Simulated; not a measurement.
## Field-gradient calculation, with input and output: LaGa6

LaGa6 (P4/nbm, 14 atoms in the cell), computed with DFT, PBE, plane-wave PAW, default files, scalar-relativistic, no spin polarisation.

The structure derives from a Materials Project entry. Figures and captions count atoms from 1; the log counts them from 0 in places.

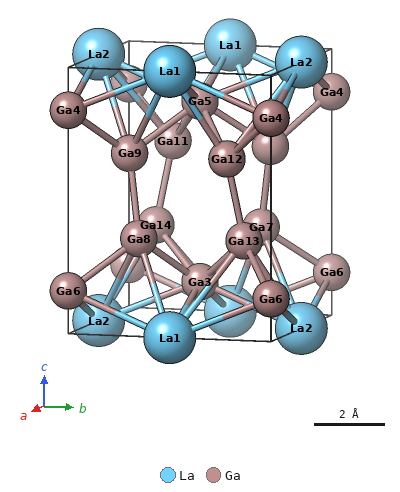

Fig. 1: The structure as given in the input (ball-and-stick view of the cell of the calculation, seen slightly off an axis; atoms are numbered from 1 in the order of the input).

**Input file**
```yaml
crystal:
  lattice:
    - [6.0605553411, 0.0, 0.0]
    - [0.0, 6.0605553411, 0.0]
    - [0.0, 0.0, 7.6973313809]
  atoms:
    - { symbol: La, position: [0.0, 0.5, 0.0] }
    - { symbol: La, position: [0.5, 0.0, 0.0] }
    - { symbol: Ga, position: [0.5, 0.5, 0.16088011] }
    - { symbol: Ga, position: [0.0, 0.0, 0.83911989] }
    - { symbol: Ga, position: [0.5, 0.5, 0.83911989] }
    - { symbol: Ga, position: [0.0, 0.0, 0.16088011] }
    - { symbol: Ga, position: [0.2175184, 0.7175184, 0.34411485] }
    - { symbol: Ga, position: [0.7824816, 0.2824816, 0.34411485] }
    - { symbol: Ga, position: [0.7175184, 0.2175184, 0.65588515] }
    - { symbol: Ga, position: [0.2824816, 0.7824816, 0.65588515] }
    - { symbol: Ga, position: [0.2175184, 0.2824816, 0.65588515] }
    - { symbol: Ga, position: [0.7824816, 0.7175184, 0.65588515] }
    - { symbol: Ga, position: [0.7175184, 0.7824816, 0.34411485] }
    - { symbol: Ga, position: [0.2824816, 0.2175184, 0.34411485] }
kpoints:
  mp_grid: { grid: [5, 5, 4] }
scf:
  occupations: { method: fermi_dirac, width: 0.05 }
hamiltonian:
  xc: pbe
  pseudopotentials: { kind: paw }
output:
  forces: true
  stress: true
  populations: true
  efg:
    quadrupole_moments_barn: { La: 0.206, Ga: 0.107 }
    contact_densities: true
```

Machine: 1 thread of AMD EPYC (Zen 5), 64 GiB of memory available, shared host.

Command:
```bash
dft run input.yaml --threads 1 --pin off --max-ram 2560MiB --backend cpu --events-out ev --progress --plain --runs-dir out
```

**Log**
```
La: projections on atomic orbitals take those of the free atom [Kr 4d10] 4f0 5s2 5p6 5d1 6s2, of charge +0.00 (hamiltonian.pseudopotentials.projection_atoms); the dataset's partial waves leave at most 1.9e-5 of an orbital's norm unspanned inside its sphere
La: output.efg is read without spin–orbit coupling, which moves field gradients at and beside such atoms by some per cent and up to a factor of two; PAW files take it under magnetization.noncollinear and magnetization.spin_orbit
Engine: dft, x86_64-unknown-linux-gnu
Pseudopotentials: kind: paw
Pseudopotential: La, paw, valence charge 11, recommended cutoff 420 eV (normal), La.paw
Pseudopotential: Ga, paw, valence charge 13, recommended cutoff 420 eV (normal), Ga.paw
Functional definition: PBE
  parameter kappa = 0.804
  parameter beta = 0.06672455060314922
  exchange = pbe_x(kappa = kappa, mu = beta*pi^2/3)
  correlation = pbe_c(beta = beta)
Crystal: 14 atoms, lattice volume = 282.726 Å³
Basis set: ecut = 420 eV, 5533 PW (Γ), exchange–correlation on 90×90×108 points (8 copies of the dense FFT grid, shifted against one another)
Bands: 107, of which v1, the nominal top of the filled ones, is band 89 counted from 1 (88 counted from 0)
Symmetry: 16 space group operations
Space group: P4/nbm (ITA 125), of the structure as read, at distance tolerance 6.6e-5 Å
k-points: 18 of 100
Non-local potential: La, projectors of the file, l = 0: 3, l = 1: 2, l = 2: 2, l = 3: 3
Non-local potential: Ga, projectors of the file, l = 0: 2, l = 1: 2, l = 2: 3, l = 3: 1
PAW form: soft (Blöchl's): semilocal exchange-correlation on the pseudo side does not see the compensation charge
PAW one-centre angular grid: La, 590 points (default); XC on 64 Gauss nodes
PAW one-centre angular grid: Ga, 590 points (default); XC on 64 Gauss nodes
Initial density: superposition of atomic densities (neutral atoms: chi_scale 0, normalization atom), corrected by the library's trained network
Initial wavefunctions: pseudopotential atomic-orbital guess
Functional: x = pbe(κ = 0.804, μ = 0.2195149727645171), c = pbe(β = 0.06672455060314922)
SCF iter   1: F=—  HF=-57901.591845 eV  |F-HF|=—  |Δ(HF+E_count)|=         —  Δρ=1.97e-3  dr2=2.80e-2  ethr=1.77e-3  ⟨swp⟩=5.9  Hψ=7909  notcnv=0  defer=1
preconditioner: auto → Kerker (q_TF=auto, 2.526 Å⁻¹)  [metal: Δε(μ)=0.158 eV  Ē_g=14.154 eV  σ=0.050 eV  W_gap=0.47  n_scr=82 (ndim 8)  ℏωp=29.1 eV  f_vac=0.001  D(μ)=0.85/eV (n_scr^D=0)]
SCF iter   2: F=—  HF=-57901.589569 eV  |F-HF|=—  |Δ(HF+E_count)|=   2.28e-3  Δρ=1.28e-3  dr2=1.30e-2  ethr=1.58e-5  ⟨swp⟩=2.0  Hψ=3084  notcnv=0  defer=142
SCF iter   3: F=—  HF=-57901.587622 eV  |F-HF|=—  |Δ(HF+E_count)|=   1.95e-3  Δρ=3.56e-4  dr2=6.21e-4  ethr=7.33e-6  ⟨swp⟩=2.0  Hψ=3519  notcnv=0  defer=142
SCF iter   4: F=—  HF=-57901.587488 eV  |F-HF|=—  |Δ(HF+E_count)|=   1.34e-4  Δρ=1.96e-4  dr2=1.22e-4  ethr=3.49e-7  ⟨swp⟩=2.1  Hψ=3344  notcnv=0  defer=142
SCF iter   5: F=—  HF=-57901.587418 eV  |F-HF|=—  |Δ(HF+E_count)|=   6.97e-5  Δρ=5.85e-5  dr2=1.30e-5  ethr=6.83e-8  ⟨swp⟩=2.0  Hψ=3350  notcnv=0  defer=142
SCF iter   6: F=—  HF=-57901.587481 eV  |F-HF|=—  |Δ(HF+E_count)|=   6.27e-5  Δρ=2.34e-5  dr2=2.45e-6  ethr=7.33e-9  ⟨swp⟩=2.0  Hψ=3459  notcnv=0  defer=143
SCF iter   7: F=—  HF=-57901.587481 eV  |F-HF|=—  |Δ(HF+E_count)|=   1.74e-7  Δρ=1.14e-5  dr2=3.62e-7  ethr=1.37e-9  ⟨swp⟩=2.0  Hψ=3406  notcnv=0  defer=143
SCF iter   8: F=—  HF=-57901.587481 eV  |F-HF|=—  |Δ(HF+E_count)|=   2.33e-8  Δρ=5.69e-6  dr2=1.13e-7  ethr=5.62e-11  ⟨swp⟩=9.2  Hψ=8449  notcnv=0
SCF iter   9: F=-57901.587481 eV  HF=-57901.587481 eV  |F-HF|=1.53e-8  |Δ(HF+E_count)|=   4.40e-8  Δρ=2.57e-6  dr2=2.96e-8  ethr=5.62e-11  ⟨swp⟩=4.2  Hψ=6565  notcnv=0
SCF 1 converged in 9 iterations: F = -57901.587481 eV  dr2 = 2.96e-8
  greatest PAW one-centre occupation: 0.994 electrons in one spin orbital (limit 2), on the Ga atom at site 9 (counted from 0), in its partial waves of l = 2
SCF converged after 9 iterations
Free energy (F): -57901.587481 eV
Harris-Foulkes:  -57901.587481 eV  (|F-HF|=1.53e-8)
Internal energy: -57901.579565 eV  (E = F + TS)
E sigma→0 (E₀):  -57901.583523 eV
Entropy (-TS):   -0.007916 eV (-0.565 meV/atom)
Fermi energy:    10.712680 eV
--- Per-component energies (eV) ---
  E_band       = -383.267864
  E_kinetic    = 1775.521579
  E_local      = -23396.136017  (includes V_loc(G=0)·N_el)
  E_nonlocal   = 5262.206739
  E_hartree    = 10994.945764
  E_xc         = -1115.648177
  E_vxc        = -1000.632148  (∫ρ·V_xc dr)
  E_paw        = -34670.723428  (= ΣΔE_a)
  E_vpaw       = -5014.125198  (= ΣTr[D̂ρ^β])
  E_aug_tail   = -0.001365  (compensation charges beyond the density's cutoff)
  E_ewald      = -16751.744659
  E_smearing   = -0.007916  (= −TS)
  E_closure    = 0.000000  (closes the sum)
  Σ components = -57901.587481   (vs F -57901.587481, Δ=0.00e0)
--- Forces (eV/Å), atoms counted from 1 ---
  atom   1  La     0.00000000     0.00000000     0.00000000
  atom   2  La     0.00000000     0.00000000     0.00000000
  atom   3  Ga     0.00000000     0.00000000    -0.09644369
  atom   4  Ga     0.00000000     0.00000000     0.09644369
  atom   5  Ga     0.00000000     0.00000000     0.09644369
  atom   6  Ga     0.00000000     0.00000000    -0.09644369
  atom   7  Ga    -0.07438579    -0.07438579    -0.01010135
  atom   8  Ga     0.07438579     0.07438579    -0.01010135
  atom   9  Ga    -0.07438579    -0.07438579     0.01010135
  atom  10  Ga     0.07438579     0.07438579     0.01010135
  atom  11  Ga    -0.07438579     0.07438579     0.01010135
  atom  12  Ga     0.07438579    -0.07438579     0.01010135
  atom  13  Ga    -0.07438579     0.07438579    -0.01010135
  atom  14  Ga     0.07438579    -0.07438579    -0.01010135
  max |Σ_I F_I| component: 5.55e-17 eV/Å
--- Stress (GPa, compression-positive) ---
        1.746379       0.000000       0.000000
        0.000000       1.746379       0.000000
        0.000000       0.000000       2.847965
  P = ⅓ Tr σ = 2.1136 GPa (21.136 kbar)
--- PAW observables at the nuclei: V_zz in 10²¹ V/m², potentials from the cell's mean, atoms counted from 1 ---
  atom   1  La V_zz =    -1.173646   η = 0.0000   by run symmetry: allowed   C_q = -5.8460 MHz
            electrostatic potential = -9875.252019 V   contact ρ = 2247061.125379 e/Å³
  atom   2  La V_zz =    -1.173646   η = 0.0000   by run symmetry: allowed   C_q = -5.8460 MHz
            electrostatic potential = -9875.252019 V   contact ρ = 2247061.125379 e/Å³
  atom   3  Ga V_zz =    +0.277302   η = 0.0000   by run symmetry: allowed   C_q = +0.7174 MHz
            electrostatic potential = -4134.373697 V   contact ρ = 187422.986990 e/Å³
  atom   4  Ga V_zz =    +0.277302   η = 0.0000   by run symmetry: allowed   C_q = +0.7174 MHz
            electrostatic potential = -4134.373697 V   contact ρ = 187422.986990 e/Å³
  atom   5  Ga V_zz =    +0.277302   η = 0.0000   by run symmetry: allowed   C_q = +0.7174 MHz
            electrostatic potential = -4134.373697 V   contact ρ = 187422.986990 e/Å³
  atom   6  Ga V_zz =    +0.277302   η = 0.0000   by run symmetry: allowed   C_q = +0.7174 MHz
            electrostatic potential = -4134.373697 V   contact ρ = 187422.986990 e/Å³
  atom   7  Ga V_zz =    -9.058801   η = 0.4744   by run symmetry: allowed   C_q = -23.4374 MHz
            electrostatic potential = -4134.437939 V   contact ρ = 187431.354460 e/Å³
  atom   8  Ga V_zz =    -9.058801   η = 0.4744   by run symmetry: allowed   C_q = -23.4374 MHz
            electrostatic potential = -4134.437939 V   contact ρ = 187431.354460 e/Å³
  atom   9  Ga V_zz =    -9.058801   η = 0.4744   by run symmetry: allowed   C_q = -23.4374 MHz
            electrostatic potential = -4134.437939 V   contact ρ = 187431.354460 e/Å³
  atom  10  Ga V_zz =    -9.058801   η = 0.4744   by run symmetry: allowed   C_q = -23.4374 MHz
            electrostatic potential = -4134.437939 V   contact ρ = 187431.354460 e/Å³
  atom  11  Ga V_zz =    -9.058801   η = 0.4744   by run symmetry: allowed   C_q = -23.4374 MHz
            electrostatic potential = -4134.437939 V   contact ρ = 187431.354460 e/Å³
  atom  12  Ga V_zz =    -9.058801   η = 0.4744   by run symmetry: allowed   C_q = -23.4374 MHz
            electrostatic potential = -4134.437939 V   contact ρ = 187431.354460 e/Å³
  atom  13  Ga V_zz =    -9.058801   η = 0.4744   by run symmetry: allowed   C_q = -23.4374 MHz
            electrostatic potential = -4134.437939 V   contact ρ = 187431.354460 e/Å³
  atom  14  Ga V_zz =    -9.058801   η = 0.4744   by run symmetry: allowed   C_q = -23.4374 MHz
            electrostatic potential = -4134.437939 V   contact ρ = 187431.354460 e/Å³
--- Band table (eV; the first three rows and the last of 18) ---
  k-point 0: bands = ["-21.9369", "-21.9072", "-5.9175", "-5.9175", "-5.8429", "-5.7708", "-5.6559", "-5.6559", "-4.5223", "-4.4684", "-4.4437", "-4.4437", "-4.4425", "-4.4425", "-4.4066", "-4.3860", "-4.3550", "-4.3415", "-4.3370", "-4.3370", "-4.3354", "-4.3343", "-4.3057", "-4.3057", "-4.3052", "-4.2907", "-4.2803", "-4.2803", "-4.2571", "-4.2438", "-4.2296", "-4.2206", "-4.1940", "-4.1862", "-4.1799", "-4.1799", "-4.1634", "-4.1228", "-4.1228", "-4.1153", "-4.1153", "-4.1096", "-4.1012", "-4.0812", "-4.0613", "-4.0613", "-4.0268", "-4.0268", "-4.0233", "-4.0220", "-4.0193", "-4.0066", "-3.9929", "-3.9764", "-3.9728", "-3.9728", "-3.9566", "-3.9566", "-3.9402", "-3.9400", "-3.9275", "-3.9039", "-3.8938", "-3.8938", "-3.8577", "-3.8577", "-3.8410", "-3.8370", "0.1091", "2.2709", "2.7088", "3.6766", "3.9322", "3.9322", "4.8915", "5.3730", "5.3730", "6.6436", "6.9573", "6.9953", "8.6397", "8.6397", "8.9665", "8.9665", "9.1463", "9.4511", "9.4511", "9.5181", "9.6268", "10.0345", "10.3167", "11.6970", "12.1007", "12.1007", "12.5305", "12.5305", "12.5489", "12.7147", "12.7380", "12.7380", "12.8147", "12.8414", "12.8414", "12.8481", "12.9463", "12.9738", "12.9738"]
  k-point 1: bands = ["-21.9369", "-21.9072", "-5.9163", "-5.9163", "-5.8468", "-5.7697", "-5.6563", "-5.6563", "-4.5080", "-4.4600", "-4.4411", "-4.4411", "-4.4279", "-4.4279", "-4.4038", "-4.3859", "-4.3649", "-4.3605", "-4.3605", "-4.3515", "-4.3307", "-4.3290", "-4.3290", "-4.3285", "-4.3273", "-4.2962", "-4.2907", "-4.2610", "-4.2610", "-4.2461", "-4.2398", "-4.2045", "-4.2033", "-4.1794", "-4.1794", "-4.1516", "-4.1284", "-4.1284", "-4.1281", "-4.1154", "-4.1154", "-4.1074", "-4.1001", "-4.0845", "-4.0497", "-4.0497", "-4.0309", "-4.0217", "-4.0212", "-4.0065", "-4.0065", "-4.0036", "-3.9911", "-3.9800", "-3.9800", "-3.9649", "-3.9533", "-3.9508", "-3.9508", "-3.9354", "-3.9338", "-3.9166", "-3.9080", "-3.9080", "-3.8598", "-3.8598", "-3.8395", "-3.8373", "0.2867", "1.6578", "2.7906", "3.8550", "3.8550", "4.5127", "4.5452", "5.5566", "5.5566", "6.8187", "7.0156", "7.5893", "7.7448", "8.5419", "8.5419", "8.8360", "8.8360", "8.9451", "9.0251", "9.5257", "9.5257", "11.0029", "11.4821", "11.8769", "12.1182", "12.2357", "12.2357", "12.3154", "12.3154", "12.7144", "12.7377", "12.7377", "12.8145", "12.8245", "12.8687", "12.8687", "12.8877", "13.1348", "13.1590"]
  k-point 2: bands = ["-21.9369", "-21.9072", "-5.9150", "-5.9150", "-5.8507", "-5.7686", "-5.6567", "-5.6567", "-4.4897", "-4.4497", "-4.4240", "-4.4240", "-4.4239", "-4.4239", "-4.3950", "-4.3939", "-4.3709", "-4.3709", "-4.3614", "-4.3614", "-4.3606", "-4.3604", "-4.3536", "-4.3499", "-4.3272", "-4.3174", "-4.2744", "-4.2478", "-4.2472", "-4.2472", "-4.2313", "-4.2213", "-4.2048", "-4.1794", "-4.1794", "-4.1334", "-4.1334", "-4.1226", "-4.1178", "-4.1178", "-4.1050", "-4.0995", "-4.0972", "-4.0894", "-4.0345", "-4.0342", "-4.0342", "-4.0243", "-4.0197", "-4.0009", "-3.9980", "-3.9980", "-3.9818", "-3.9767", "-3.9668", "-3.9668", "-3.9484", "-3.9484", "-3.9479", "-3.9395", "-3.9392", "-3.9306", "-3.9299", "-3.9299", "-3.8632", "-3.8632", "-3.8421", "-3.8341", "0.6636", "1.0202", "2.8924", "3.7890", "3.7890", "4.2494", "5.7280", "5.7421", "5.7421", "6.3084", "7.0485", "7.1035", "8.2663", "8.4778", "8.4778", "8.5015", "8.6260", "8.6511", "8.6511", "9.6081", "9.6081", "10.9591", "11.9607", "12.1811", "12.1811", "12.2251", "12.3021", "12.4344", "12.4344", "12.5968", "12.7140", "12.7374", "12.7374", "12.8194", "12.8216", "12.9662", "12.9970", "12.9970", "13.0984"]
  k-point 17: bands = ["-21.9230", "-21.9201", "-5.9835", "-5.9604", "-5.7827", "-5.7747", "-5.6856", "-5.6605", "-4.4732", "-4.4674", "-4.4350", "-4.4339", "-4.4316", "-4.4269", "-4.3929", "-4.3890", "-4.3676", "-4.3588", "-4.3546", "-4.3543", "-4.3507", "-4.3483", "-4.3193", "-4.3134", "-4.2998", "-4.2892", "-4.2739", "-4.2640", "-4.2638", "-4.2514", "-4.2014", "-4.1996", "-4.1837", "-4.1741", "-4.1634", "-4.1601", "-4.1545", "-4.1507", "-4.1040", "-4.1017", "-4.0948", "-4.0872", "-4.0868", "-4.0780", "-4.0676", "-4.0500", "-4.0486", "-4.0456", "-4.0336", "-4.0271", "-4.0119", "-4.0099", "-3.9787", "-3.9663", "-3.9654", "-3.9635", "-3.9582", "-3.9525", "-3.9487", "-3.9380", "-3.9379", "-3.9368", "-3.9219", "-3.8971", "-3.8936", "-3.8816", "-3.8771", "-3.8644", "1.6687", "2.0268", "2.3291", "2.6384", "3.1463", "3.5102", "4.4772", "4.7762", "6.9148", "6.9636", "7.0309", "7.0792", "9.1189", "9.1335", "9.1392", "9.2280", "9.4242", "9.6580", "9.7550", "9.7896", "10.2616", "10.8059", "11.3616", "11.7759", "11.9435", "11.9826", "12.1811", "12.3215", "12.3653", "12.4845", "12.6267", "12.7301", "12.7791", "12.7962", "12.8305", "12.8452", "12.8675", "12.9247", "13.0322"]
--- Löwdin populations: 14 sites ---
  site symbol       q [e]
     0     La     10.6206
     1     La     10.6206
     2     Ga     13.1671
     3     Ga     13.1671
     4     Ga     13.1671
     5     Ga     13.1671
     6     Ga     12.9855
     7     Ga     12.9855
     8     Ga     12.9855
     9     Ga     12.9855
    10     Ga     12.9855
    11     Ga     12.9855
    12     Ga     12.9855
    13     Ga     12.9855
  spilling = 0.001162 (of n_electrons = 178.000000)
```

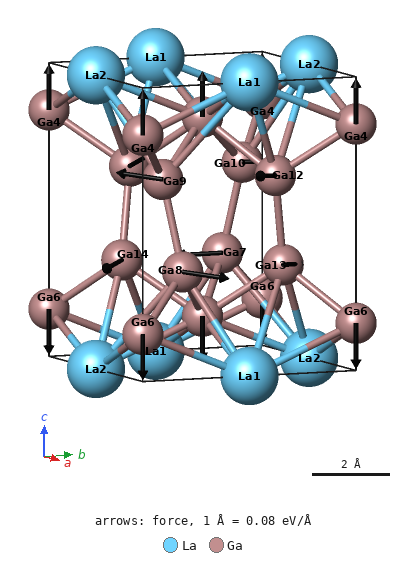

Fig. 2: Forces on the atoms as black arrows (ball-and-stick view of the cell of the calculation, seen slightly off an axis; atoms are numbered from 1 in the order of the input). The largest act on Ga7, Ga8, Ga9, Ga10, Ga11, Ga12 and 2 more (0.11 eV/Å); Ga3, Ga4, Ga5, Ga6 (0.10 eV/Å). The geometry is not a stationary point of this energy.

**Summary**

| quantity | value |
| --- | --- |
| outcome | converged |
| space group (tolerance 0.01 Å) | P4/nbm (125) |
| electrons treated | 178 |
| free energy | −57901.5875 eV |
| Fermi energy | 10.713 eV |
| pressure | 2.11 GPa |
| field gradient V_zz (10²¹ V/m²) | La −1.17, La −1.17, Ga 0.28, Ga 0.28, Ga 0.28, Ga 0.28, Ga −9.06, Ga −9.06 (the first 8 of 14 sites) |
| largest force (length of the vector) | 0.106 eV/Å |
| wall time | 19 s |
| peak memory | 0.9 GiB |

Warnings of the run: the field gradients leave out spin–orbit coupling.
